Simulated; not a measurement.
## Single-point calculation, with input and output: C

The run: single-point calculation of C (slab, 4 atoms in the cell). Method and program: DFT PBE+D3(BJ), scalar-relativistic, plane waves, PAW, PAW set soft_1, no spin polarisation.

The structure derives from an entry of the Crystallography Open Database.

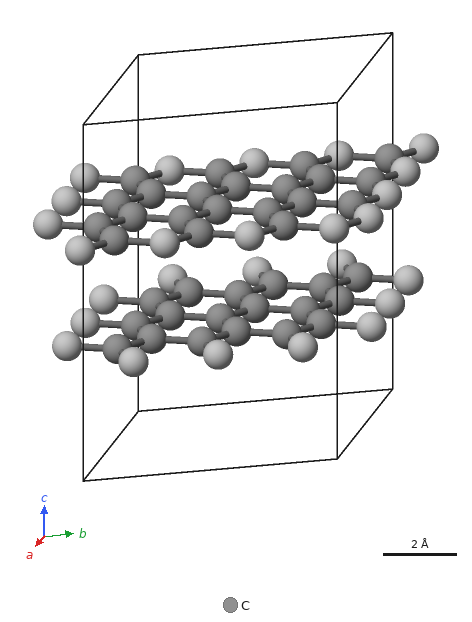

Fig. 1: The structure (ball-and-stick view of the 3 × 3 repeat of the cell, with the vacuum cut short, seen slightly off an axis; neighbours outside the cell are drawn fainter). An atom can appear more than once, as a periodic image.

The input
```yaml
crystal:
  lattice:
    - [2.4656524409, 0.0, 0.0]
    - [-1.2328262205, 2.1353176507, 0.0]
    - [0.0, 0.0, 17.5000663885]
  atoms:
    - { symbol: C, position: [0.6666666667, 0.3333333333, 0.2571437784] }
    - { symbol: C, position: [0.3333333333, 0.6666666667, 0.2571418816] }
    - { symbol: C, position: [0.8333333333, 0.3333333333, 0.4417164036] }
    - { symbol: C, position: [1.1666666667, 0.0, 0.4417145068] }
basis:
  ecutwfc: 420
kpoints:
  mp_grid: { grid: [15, 15, 1] }
hamiltonian:
  xc: pbe
  pseudopotentials: { kind: paw, paw: { folder: soft_1 } }
  dispersion: d3bj
scf:
  occupations: { method: gaussian, width: 0.1 }
output:
  forces: true
  eigenvalues: true
  write_density: true
  write_potential: true
  elf: true
  volumetric_format: npy
efield:
  axis: 3
  dipole_correction: true
  ramp_width: 0.04
```

Launched with:
```bash
dft run input.yaml --threads 1 --pin off --max-ram 3072MiB --backend cpu --events-out ev --progress --plain --runs-dir out
```

Output
```
Engine: dft, aarch64-unknown-linux-gnu
Pseudopotentials: kind: paw
Pseudopotential: C, paw, valence charge 4, recommended cutoff 420 eV (normal), [file]
Functional definition: PBE
  parameter kappa = 0.804
  parameter beta = 0.06672455060314922
  exchange = pbe_x(kappa = kappa, mu = beta*pi^2/3)
  correlation = pbe_c(beta = beta)
Crystal: 4 atoms, lattice volume = 92.137 Å³
Basis set: ecut = 420 eV, 1745 PW (Γ), exchange–correlation on 36×36×240 points (8 copies of the dense FFT grid, shifted against one another)
Bands: 12, of which v1, the nominal top of the filled ones, is band 8 counted from 1 (7 counted from 0)
Symmetry: 1 space group operations
k-points: 113 of 225 (time reversal used)
Non-local potential: C, projectors of the file, l = 0: 2, l = 1: 2, l = 2: 1
PAW form: soft (Blöchl's): semilocal exchange-correlation on the pseudo side does not see the compensation charge
PAW one-centre angular grid: C, 110 points (default); XC on 64 Gauss nodes
Initial density: superposition of atomic densities (neutral atoms: chi_scale 0, normalization atom)
Initial wavefunctions: pseudopotential atomic-orbital guess
Functional: x = pbe(κ = 0.804, μ = 0.2195149727645171), c = pbe(β = 0.06672455060314922)
SCF iter   1: F=—  HF=-1006.424112 eV  |F-HF|=—  |Δ(HF+E_count)|=         —  Δρ=7.89e-2  dr2=5.11e0  ethr=3.10e-3  p=0.000 e·Å  D=3.24e-7 V/Å  ΔV_dip=-0.00 eV  dr2_dipole=3.63e-8  V_vac-E_F(+/−)=8.30/8.30 eV  ⟨swp⟩=6.4  Hψ=9448  notcnv=0
efield: sawtooth ramp at fractional position 0.8294 (placed from the atoms, in the widest stretch of the axis that holds none; the zero of the levels goes with the place), width 0.0400; the density the first Hamiltonian is built on has a dipole p = 0.000 e·Å; the dipole correction subtracts the counter field D = 3.24e-7 V/Å, which shifts the + side's vacuum level by -0.00 eV against the − side's; the planar-averaged density in the ramp window peaks in size at 9.0e-7 e/Å³
preconditioner: auto → none  [insulator: Δε(μ)=0.218 eV  Ē_g=16.298 eV  σ=0.100 eV  W_gap=0.88  n_scr=10 (ndim 8)  ℏωp=15.5 eV  f_vac=0.584  D(μ)=0.06/eV (n_scr^D=0)  ε∞_Penn≈1.9]
SCF iter   2: F=—  HF=-1004.345115 eV  |F-HF|=—  |Δ(HF+E_count)|=    2.08e0  Δρ=2.86e-2  dr2=4.46e-1  ethr=3.10e-3  p=-0.000 e·Å  D=-1.88e-4 V/Å  ΔV_dip=0.00 eV  dr2_dipole=4.14e-7  V_vac-E_F(+/−)=5.15/5.15 eV  ⟨swp⟩=3.1  Hψ=4041  notcnv=0
SCF iter   3: F=—  HF=-1004.212716 eV  |F-HF|=—  |Δ(HF+E_count)|=   1.32e-1  Δρ=5.55e-3  dr2=1.41e-2  ethr=2.79e-3  p=0.000 e·Å  D=8.95e-4 V/Å  ΔV_dip=-0.02 eV  dr2_dipole=8.60e-6  V_vac-E_F(+/−)=4.34/4.36 eV  ⟨swp⟩=3.2  Hψ=3457  notcnv=0
SCF iter   4: F=—  HF=-1004.217035 eV  |F-HF|=—  |Δ(HF+E_count)|=   4.32e-3  Δρ=1.99e-3  dr2=1.63e-2  ethr=8.82e-5  p=-0.002 e·Å  D=-4.00e-3 V/Å  ΔV_dip=0.07 eV  dr2_dipole=1.68e-4  V_vac-E_F(+/−)=4.17/4.10 eV  ⟨swp⟩=3.0  Hψ=3016  notcnv=0
SCF iter   5: F=—  HF=-1004.212734 eV  |F-HF|=—  |Δ(HF+E_count)|=   4.30e-3  Δρ=3.26e-4  dr2=9.01e-4  ethr=8.82e-5  p=0.003 e·Å  D=5.84e-3 V/Å  ΔV_dip=-0.10 eV  dr2_dipole=3.48e-4  V_vac-E_F(+/−)=4.26/4.36 eV  ⟨swp⟩=2.5  Hψ=2225  notcnv=0
SCF iter   6: F=—  HF=-1004.212553 eV  |F-HF|=—  |Δ(HF+E_count)|=   1.81e-4  Δρ=1.44e-4  dr2=2.11e-5  ethr=5.63e-6  p=-0.000 e·Å  D=-5.48e-4 V/Å  ΔV_dip=0.01 eV  dr2_dipole=3.03e-6  V_vac-E_F(+/−)=4.31/4.30 eV  ⟨swp⟩=2.3  Hψ=1874  notcnv=0
SCF iter   7: F=—  HF=-1004.212600 eV  |F-HF|=—  |Δ(HF+E_count)|=   4.77e-5  Δρ=6.89e-5  dr2=1.39e-6  ethr=1.32e-7  p=-0.000 e·Å  D=-7.24e-5 V/Å  ΔV_dip=0.00 eV  dr2_dipole=6.01e-8  V_vac-E_F(+/−)=4.30/4.30 eV  ⟨swp⟩=2.7  Hψ=2370  notcnv=0
SCF iter   8: F=—  HF=-1004.212603 eV  |F-HF|=—  |Δ(HF+E_count)|=   2.29e-6  Δρ=1.44e-5  dr2=2.17e-7  ethr=8.66e-9  p=0.000 e·Å  D=2.23e-5 V/Å  ΔV_dip=-0.00 eV  dr2_dipole=8.44e-10  V_vac-E_F(+/−)=4.30/4.30 eV  ⟨swp⟩=2.0  Hψ=2230  notcnv=0
SCF iter   9: F=-1004.212603 eV  HF=-1004.212603 eV  |F-HF|=4.51e-9  |Δ(HF+E_count)|=   5.52e-8  Δρ=2.76e-6  dr2=9.08e-9  ethr=6.25e-10  p=-0.000 e·Å  D=-1.77e-6 V/Å  ΔV_dip=0.00 eV  dr2_dipole=2.30e-11  V_vac-E_F(+/−)=4.30/4.30 eV  ⟨swp⟩=12.9  Hψ=12430  notcnv=0
SCF 1 converged in 9 iterations: F = -1004.212603 eV  dr2 = 9.08e-9
  greatest PAW one-centre occupation: 0.673 electrons in one spin orbital (limit 2), on the C atom at site 0 (counted from 0), in its partial waves of l = 0
```

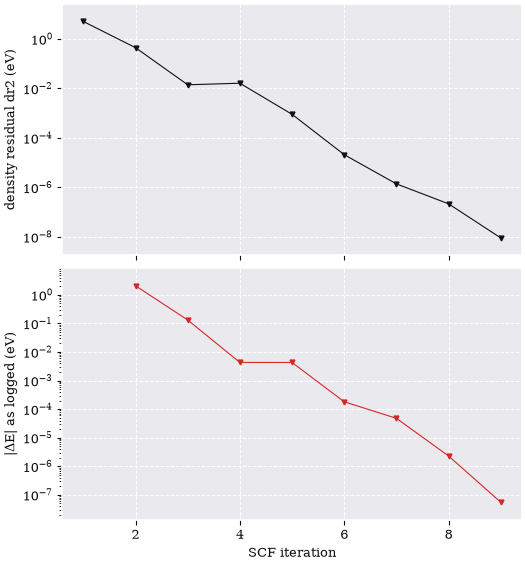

Fig. 2: Convergence of the self-consistent field: density residual dr2 and size of the energy change against the SCF iteration. The residual falls almost steadily, with no more than small rises.

```
WARN: The output density's exchange-correlation potential varies sharply where the density is thin. Do not read a vacuum level from v_tot or v_xc, or from such a field of the output density. On a cell that repeats whose density bears no net charge and no dipole along the vacuum's axis use v_es (v_loc + v_h of the components); under efield.dipole_correction with no amplitude use v_es + v_field, which holds any external_charges[].barrier, or the levels of the report's work_function block, which leave it out; under a non-zero efield.amplitude the vacuum is tilted and has no level; on a cell that repeats and bears such a dipole with no correction it is tilted too, and efield.dipole_correction with no amplitude gives each side of its ramp a level where efield: is served; in a cell that repeats whose density bears a net charge (total_charge, or a fill off its count) it is curved and has none; of a slab under crystal.periodic whose density bears no net charge use v_es, which has a level on each side, short of where the two are joined; of another it falls or rises all the way out and has none; of a slab beside external_charges read slab_vacuum_level instead, which it has where they leave it neutral. The grid or the basis barely resolves most such structure, and the values can differ between equally converged runs; as a rule a tighter scf.convergence.dr2_threshold does not remove it. Where the density itself ripples (under the LDA too) a higher basis.ecutwfc lessens it. The files hold the spikes' plane waves up to the density's cutoff. Files: v_tot_of_output_density and the like, and their columns of v_z.tsv (output.write_potential); v_xc_of_output_density and the like, and their columns of v_comp_z.tsv (output.write_potential_components). Measured: with its Gaussian average of σ = 0.25 Å subtracted twice, the exchange-correlation potential is over 0.1 eV at 14 of the grid points where the equally averaged density (valence and model cores) is under 1e-3 e/Å³, and 0.167 eV at the most among them, at an averaged density of 2.3e-7 e/Å³. The input density's (outcome.potential() and, of a run that writes arrays, v_tot and v_xc) is over 0.1 eV, so measured, at 13 points of its own thin density, 0.173 eV at the most. See output.write_potential in the manual, Limitations
SCF converged after 9 iterations
Free energy (F): -1004.212603 eV
Harris-Foulkes:  -1004.212603 eV  (|F-HF|=4.51e-9)
Internal energy: -1004.212452 eV  (E = F + TS)
E sigma→0 (E₀):  -1004.212527 eV
Entropy (-TS):   -0.000150 eV (-0.038 meV/atom)
Fermi energy:    0.035295 eV
Dipole field:    D = -0.000011 V/Å  (p = -0.000006 e·Å, saw-weighted, corrected)
Work function:   Φ+ = 4.2982 eV   Φ− = 4.2980 eV
Levels:          The Fermi level and band energies are counted from a zero that moves with the ramp; work functions are not
--- Per-component energies (eV) ---
  E_band       = -145.491298
  E_kinetic    = 354.114527
  E_local      = -6282.410263  (includes V_loc(G=0)·N_el)
  E_nonlocal   = 93.753906
  E_hartree    = 2975.875312
  E_xc         = -187.851656
  E_vxc        = -231.337096  (∫ρ·V_xc dr)
  E_paw        = -400.393137  (= ΣΔE_a)
  E_vpaw       = -31.363905  (= ΣTr[D̂ρ^β])
  E_aug_tail   = 0.000065  (compensation charges beyond the density's cutoff)
  E_efield     = 0.000000  (sawtooth field / dipole correction)
  E_vefield    = 0.000000  (∫n·V_field dr)
  E_ewald      = 2443.190940
  E_disp       = -0.492146  (pairwise vdW)
  E_smearing   = -0.000150  (= −TS)
  E_closure    = -0.000000  (closes the sum)
  Σ components = -1004.212603   (vs F -1004.212603, Δ=0.00e0)
--- Forces (eV/Å), atoms counted from 1 ---
  atom   1  C      0.00837994     0.00296820    -0.03285302
  atom   2  C      0.00639197     0.00492261    -0.04849548
  atom   3  C     -0.00837807    -0.00296150     0.03183904
  atom   4  C     -0.00639425    -0.00492889     0.04970737
  max |Σ_I F_I| component: 1.98e-4 eV/Å
--- Band table (eV; the first three rows and the last of 113) ---
  k-point 0: bands = ["-19.5740", "-19.3724", "-8.1386", "-6.9666", "-2.9902", "-2.9817", "-2.9788", "-2.9692", "3.4910", "3.9231", "4.8446", "6.5272"]
  k-point 1: bands = ["-19.4684", "-19.2681", "-8.0109", "-6.8435", "-3.4155", "-3.3953", "-3.2072", "-3.1979", "3.6329", "4.0657", "4.9880", "6.6689"]
  k-point 2: bands = ["-19.1523", "-18.9558", "-7.6299", "-6.4767", "-4.5528", "-4.5160", "-3.7736", "-3.7604", "4.0582", "4.4932", "5.4184", "7.0928"]
  k-point 112: bands = ["-15.1892", "-15.0449", "-12.0726", "-11.9605", "-6.6308", "-6.5891", "-3.1606", "-2.4718", "2.2263", "2.7226", "7.8352", "8.0615"]
```

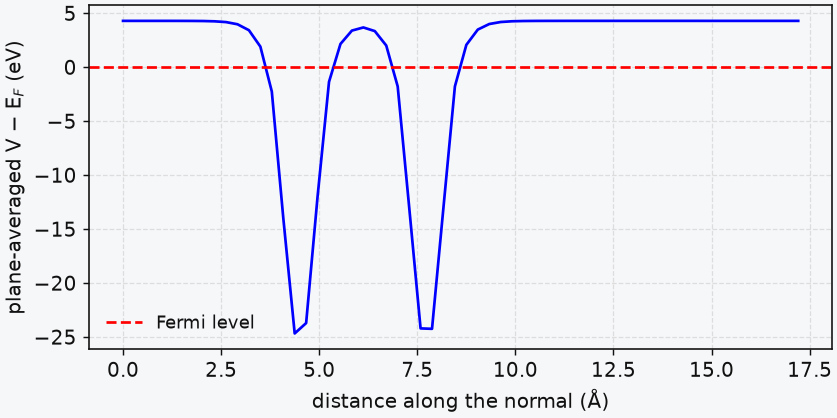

Fig. 3: Plane average of the electrostatic potential energy of an electron across the cell, from the Fermi level. The vacuum level lies 4.30 eV above the Fermi level.

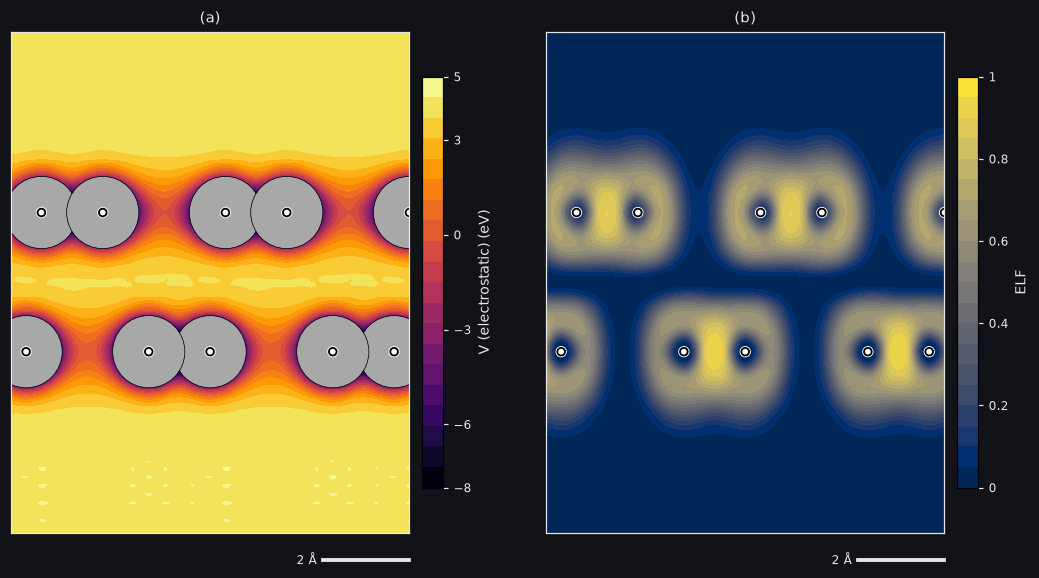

Fig. 4: (a) electrostatic potential (local pseudopotential plus Hartree) felt by an electron; (b) ELF on the (110) plane of the calculation cell, a cut from vacuum to vacuum. Circles mark the nuclei in the plane (C). Grey discs, where drawn, cover atomic cores. C–C (1.42 Å): the ELF peaks at about 0.95 between the atoms, which marks a covalent bond. In a PAW calculation such maps are meaningful between the atoms, not at the nuclei.

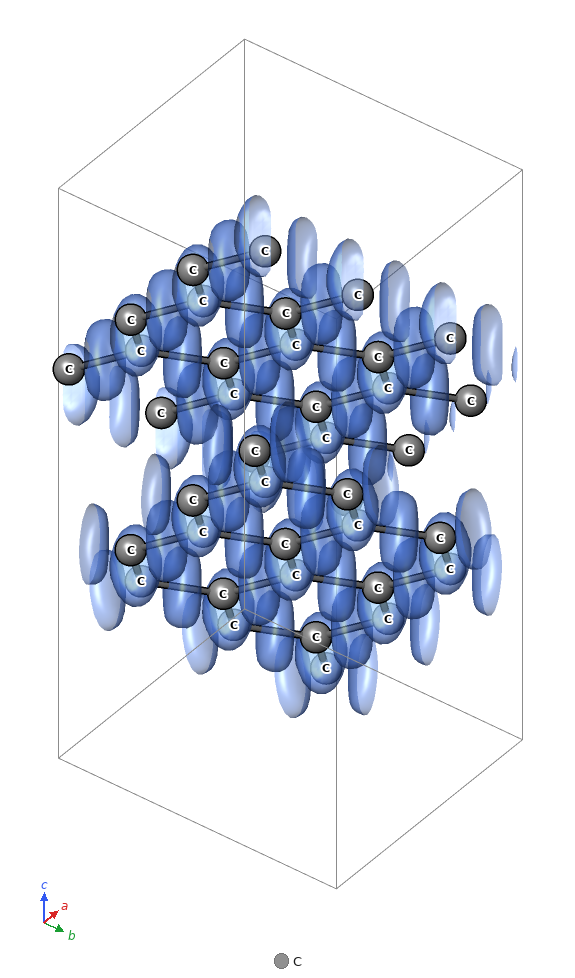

Fig. 5: Isosurface of the ELF at 0.8 (blue), seen at an oblique angle. Only the valence region is drawn (cores and ρ < 0.01 e/Å³ removed). Sticks mark near contacts. Values along some short contacts: C–C (1.42 Å): the ELF peaks at about 0.95 between the atoms, which marks localised, shared-pair bonding.

Results in brief

| quantity | value |
| --- | --- |
| outcome | converged |
| electrons treated | 16 |
| free energy | −1004.2126 eV |
| vacuum level above the Fermi level, top face | 4.30 eV |
| vacuum level above the Fermi level, bottom face | 4.30 eV |
| Fermi energy | 0.035 eV |
| gap on the k-point mesh | 0.28 eV |
| vacuum level above the Fermi level (upper face) | 4.30 eV |
| largest force (length of the vector) | 0.050 eV/Å |
| hardware | 1 thread of Arm Neoverse V2, 24 GiB of memory available, shared host |
| wall time | 20 s |
| peak memory | 0.41 GiB |

Notes

The program warns: the exchange-correlation potential is rough where the density is thin.
